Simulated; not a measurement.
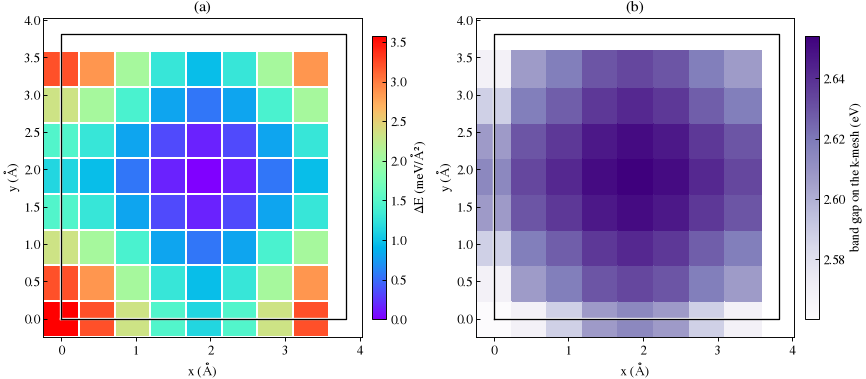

A bilayer of two SnO sheets, the upper one turned by 180 degrees about the normal (8 atoms in the cell). 
- The upper layer of a bilayer is slid over the lower one; relaxed at each slide: nothing; the origin of the map has Sn5 above Sn4; the distance between the facing planes is held at 4.40 Å.
- Places are given modulo a cell vector. The map is drawn in real space over the plane of the slide.
- The scan uses an 8 × 8 grid; 15 points were computed and 49 follow by symmetry.
- Energies: meV/Å², counted from the lowest grid point.
- At a held distance the lowest stacking need not be the one that binds best once the distance relaxes.
- Computed with DFT PBE+D3(BJ), scalar-relativistic, plane waves, PAW. Settings: cutoff 420 eV, k-mesh 7×7×1, gaussian smearing 0.05 eV, no spin polarisation.

Panel (a) is the energy; panel (b) is the computed band gap on the k-mesh, in eV.

Drawn: one coloured cell a grid point, the outline of one cell of the plane.

How does the band gap on the k-mesh vary over the map, and what is it at the lowest grid point?

Answer. It runs from 2.56 eV at (0/8, 0/8) of the cell vectors to 2.65 eV at (4/8, 4/8) of the cell vectors. At the lowest grid point, (4/8, 4/8) of the cell vectors, it is 2.65 eV.

PAW datasets: the set soft_1.

Time and hardware: the run behind this (8 atoms in its input) took 3.8 min of wall time on 2 threads of Arm Neoverse V2. Command: `dft run input.yaml --threads 2 --pin off --max-ram 6144MiB --backend cpu --events-out ev --progress --plain --runs-dir out`. The host was shared with other jobs. The program was a development build.
